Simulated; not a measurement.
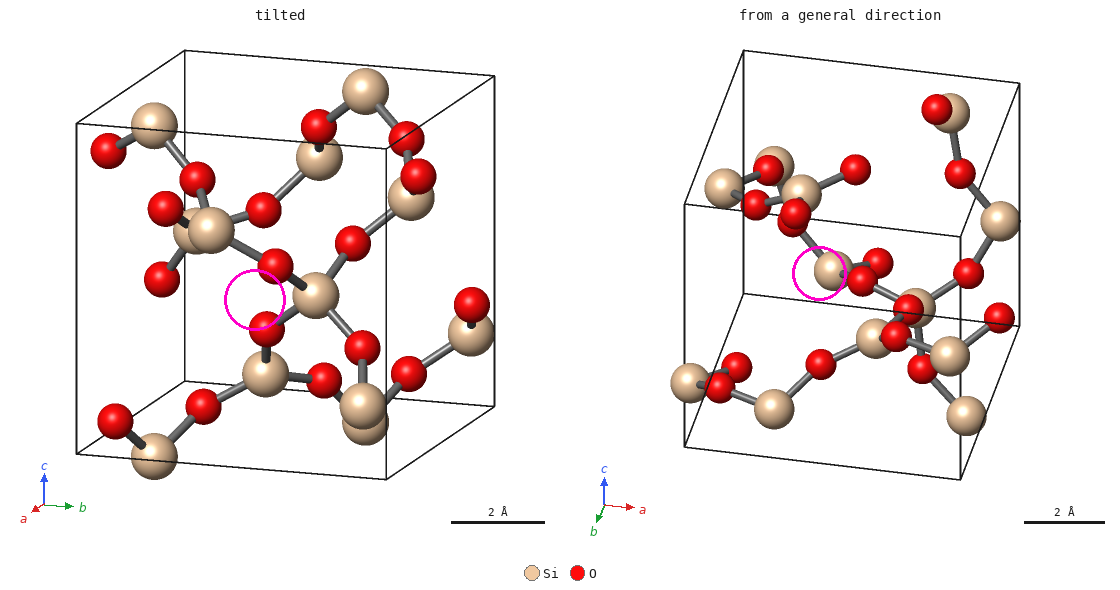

Ball-and-stick model, viewed slightly off an axis and from a general direction. The wireframe shows the supercell. The host is SiO$_{2}$, in a cell of 24 sites, and the cell carries a charge of +2. A ring marks the defect's site.

**Name the defect and give its surroundings.**

An oxygen vacancy. Around the empty site lie two Si and two O at about 2.2 to 2.4 Å.

Computational set-up: unnamed code, DFT PBE, scalar-relativistic, plane waves, PAW, a 420 eV plane-wave basis, Brillouin-zone sampling on a 2×2×2 mesh, Gaussian smearing of 0.02 eV, collinear spins.

**Does the defect carry a magnetic moment?**

No net moment.

The atoms were relaxed in the host's cell with DFT PBE, scalar-relativistic, plane waves, PAW.

The PBE relaxation behind this (23 atoms in its input) took 47 s of wall time on 8 threads of Arm Neoverse V1, with a peak memory of 1.3 GiB. The machine was shared, so the time is rough. The program was a development build.
